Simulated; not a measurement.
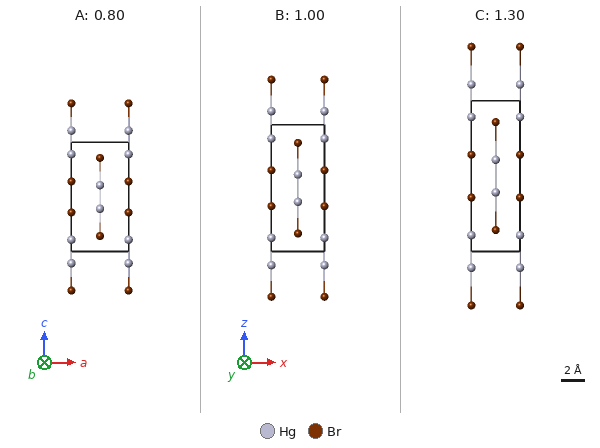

Energy scan for crystalline HgBr (I4/mmm), in which the ratio of the cell's length along z to its lengths across, counted as 1 for the reference, is changed at fixed volume (a c/a path), with the atoms kept at their fractional coordinates. x, y and z are the Cartesian axes of the input. The picture is a ball-and-stick view of the conventional cell (2 times the calculation's cell), seen along the b axis. Lengths and directions refer to the drawn axes.

Theory: DFT r2SCAN, scalar-relativistic, plane waves, PAW. (plane-wave cutoff 500 eV; k-point mesh 10 × 10 × 10; occupations gaussian; smearing width 0.05 eV; no spin polarisation). Energies (free energies at the smearing named) are counted from the cell as listed in its source, which wasn't relaxed.

Order these geometries by energy, lowest first.

Lowest first: B (the relative ratio 1.00, 0 meV/atom), C (the relative ratio 1.30, 92 meV/atom), A (the relative ratio 0.80, 852 meV/atom). Over the whole scan: the lowest computed point lies at the relative ratio 1.05 (−15 meV/atom). At the ends of the scan the energy is 852 meV/atom (0.80) and 92 meV/atom (1.30). The unrelaxed reference is under a pressure of 1.5 GPa. The distortion keeps the space group I4/mmm. At the relative ratio 1.30 the cell of the drawing goes a 4.660 → 4.270 Å, b 4.660 → 4.270 Å, c 11.120 → 13.245 Å. The band gap on the mesh, 1.80 eV in the reference, closes at 1.20, 1.30.

Timing: 9 of the runs behind this (r2SCAN single point; inputs of 4 atoms) took 50 to 77 s of wall time each (median 58 s), on one thread of Arm Neoverse V1. Launch command: `dft run input.yaml --threads 1 --pin off --max-ram 2560MiB --backend cpu --events-out ev --progress --plain --runs-dir out`. The hosts were shared with other jobs. The program was a development build.
